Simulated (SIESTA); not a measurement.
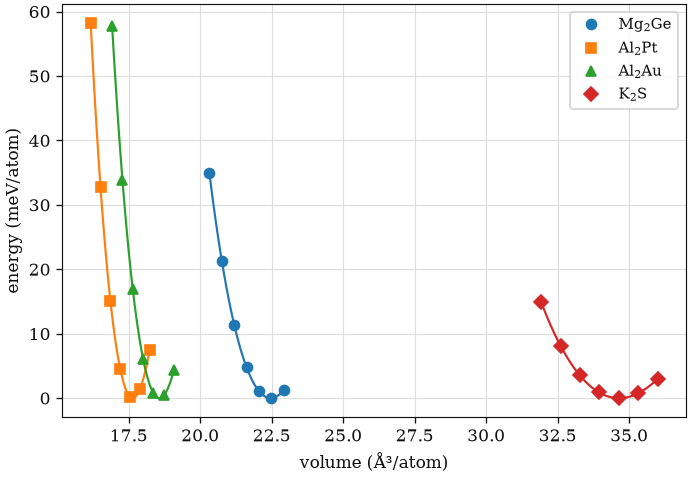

The figure shows the energy against volume, with one curve for each compound, for Al₂Au, Al₂Pt, K₂S and Mg₂Ge (all in space group Fm-3m (No. 225)).

How it was computed, with SIESTA 5.4.2: DFT in numerical atomic orbitals with pseudopotentials, no spin polarisation; energies at scaled volumes of the given cell, shape and fractions fixed, counted from the fit's minimum, third-order Birch-Murnaghan fit. Level: PBE.

- occupations: Fermi–Dirac
- smearing width: 0.05 eV
- potentials: PseudoDojo 0.4 standard, converted to PSML, two zetas on semicore shells

Settings that differ: Mg2Ge: k mesh 7×7×7; Al2Pt: k mesh 8×8×8; Al2Au: k mesh 8×8×8; K2S: k mesh 6×6×6.

Order the curves by fitted equilibrium volume, smallest first.

Answer. Al₂Pt 17.640, Al₂Au 18.572, Mg₂Ge 22.466, K₂S 34.647 Å³/atom.

Order the curves by fitted bulk modulus, smallest first.

Answer. K₂S 19.5, Mg₂Ge 44.7, Al₂Au 105.6, Al₂Pt 128.0 GPa.

Note: mulliken charges of long orbitals; short basis over semicore shells (Al2Pt, Al2Au); spin-orbit coupling left out, heavy elements (Al2Pt, Al2Au).

Run times: 4 timed runs behind this (PBE equation of state; inputs of 3 atoms) took 4.8 to 16 min of wall time each, on one thread of various Arm Neoverse and Intel Xeon processors. The hosts were shared with other jobs, which can slow a run.
